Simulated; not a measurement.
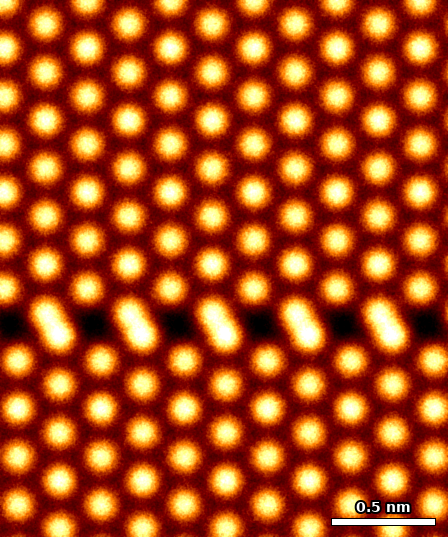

iDPC-like image of Te2Pt (P-3m1, No. 164) along [001]. Simulated as the projected potential of neutral atoms (B = 0.5 Å²) blurred by a 1.18 Å probe, the thin-sample limit of integrated differential phase contrast. Shot noise was added.

One planar defect was built into the perfect crystal by geometry alone, without relaxation. Host structure: the geometry relaxed with the program, DFT PBE, scalar-relativistic, plane waves, PAW.

Q: Where does the periodic pattern break, and how?

A planar fault (a stacking fault or antiphase boundary) runs horizontally about 16 Å below the top edge. The part above it is shifted along the boundary by 1/3 of the 4.09 Å repeat of the rows (1.4 Å to the right, the same as 2.7 Å to the left); both parts keep the same orientation.

Timing: the PBE cell relaxation behind this (3 atoms in its input) took 54 s on one thread (processor not recorded). The program was a development build.
